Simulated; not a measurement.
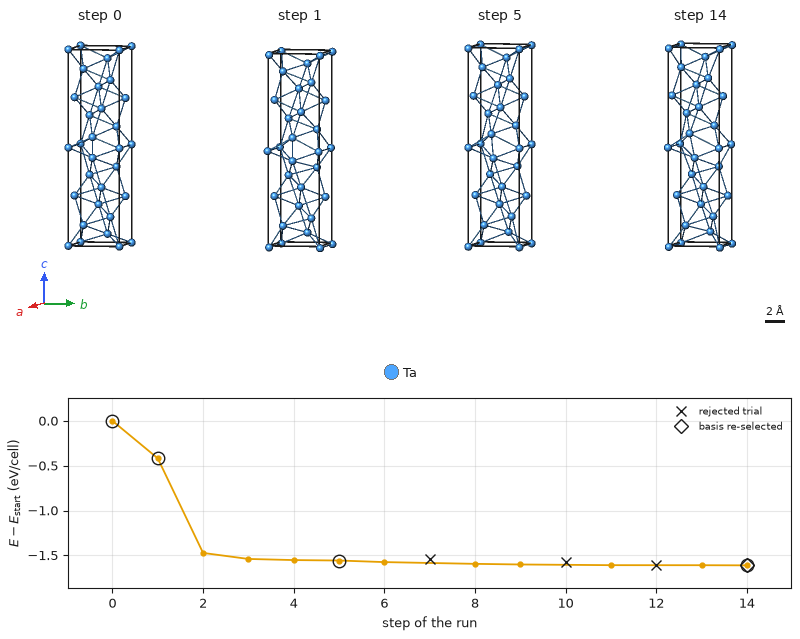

Frames of a relaxation of an interface cell of composition Ta, marked on the history of the run. Style: ball-and-stick. Shown: the cell of the calculation, slightly off an axis.

Case: symmetric tilt boundary Sigma 5 (3 1 0), mirror on a plane, shift [0, 0].

The calculation used an electronic-structure code, DFT PBE, scalar-relativistic, plane waves, PAW.

Input
```yaml
crystal:
  lattice:
    - [3.3187896401, 0.0, 0.0]
    - [-1.6593948201, 5.2474671689, 0.0]
    - [0.0, 0.0, 21.2898686755]
  atoms:
    - { symbol: Ta, position: [0.0, 0.0, 0.0] }
    - { symbol: Ta, position: [0.3, 0.6, 0.0492954395] }
    - { symbol: Ta, position: [0.2, 0.4, 0.1971817581] }
    - { symbol: Ta, position: [0.1, 0.2, 0.3450680767] }
    - { symbol: Ta, position: [0.4, 0.8, 0.3943635162] }
    - { symbol: Ta, position: [0.6, 0.2, 0.098590879] }
    - { symbol: Ta, position: [0.9, 0.8, 0.1478863186] }
    - { symbol: Ta, position: [0.5, 0.0, 0.2464771976] }
    - { symbol: Ta, position: [0.8, 0.6, 0.2957726371] }
    - { symbol: Ta, position: [0.7, 0.4, 0.4436589557] }
    - { symbol: Ta, position: [0.3, 0.6, 0.9436589557] }
    - { symbol: Ta, position: [0.2, 0.4, 0.7957726371] }
    - { symbol: Ta, position: [0.1, 0.2, 0.6478863186] }
    - { symbol: Ta, position: [0.4, 0.8, 0.598590879] }
    - { symbol: Ta, position: [0.6, 0.2, 0.8943635162] }
    - { symbol: Ta, position: [0.9, 0.8, 0.8450680767] }
    - { symbol: Ta, position: [0.5, 0.0, 0.7464771976] }
    - { symbol: Ta, position: [0.8, 0.6, 0.6971817581] }
    - { symbol: Ta, position: [0.7, 0.4, 0.5492954395] }
    - { symbol: Ta, position: [0.0, 0.0, 0.5] }
basis:
  ecutwfc: 420
kpoints:
  mp_grid: { grid: [10, 10, 2] }
hamiltonian:
  xc: pbe
scf:
  occupations: { method: gaussian, width: 0.1 }
output:
  forces: true
  stress: true
  eigenvalues: true
  populations: true
relax:
  adjacent_minimum: "off"
  f_tol: 0.02
  max_steps: 60
  cell: { fix: [a, b, alpha, beta, gamma], stress_tol: 0.1 }
```

Run as
```bash
dft run input.yaml --threads 4 --pin off --max-ram 11264MiB --backend cpu --events-out ev --progress --plain --runs-dir out
```

Q: What happens along the run?

A: The energy falls by 1.612 eV per cell of the calculation in 10 accepted moves (14 points after the start). Largest force component: 5.1 eV/Å at the start, 0.0079 eV/Å at the end. Pressure: 1.69 GPa at the start and −0.89 GPa at the end. The line search rejected the trial steps at points 7, 10, 12 of the run, counted from 0. At 1 point the geometry stayed and the basis and grid were re-selected for the new cell (energy shift of 1.5 meV per cell of the calculation at most each time). The largest moves relative to the cell, 0.40 Å, are those of Ta2 and Ta19. Ta2 goes roughly along [1 3 1]. Cell: a unchanged at 3.319 Å, b unchanged at 5.504 Å, c 21.290 → 21.526 Å (+1.1 %). Volume +1.1 %. Some distances before and after: Ta10–Ta19 2.249 → 2.670 Å, Ta19–Ta20 3.319 → 3.703 Å, Ta10–Ta20 3.369 → 3.068 Å, Ta10–Ta20 (another image) 2.932 → 3.160 Å. Cost: 42 min on 4 threads of Arm Neoverse V1, on a shared host, peak memory 3.1 GiB. Energy changes below include the shifts from bases selected anew. From step 0 to 1: Ta atoms move most (0.19 Å), volume −2.0 %, energy −0.418 eV per cell of the calculation. From step 1 to 5: Ta atoms move most (0.21 Å), volume +3.0 %, energy −1.140 eV per cell of the calculation. From step 5 to 14: Ta atoms move most (0.20 Å), volume +0.2 %, energy −53.9 meV per cell of the calculation.
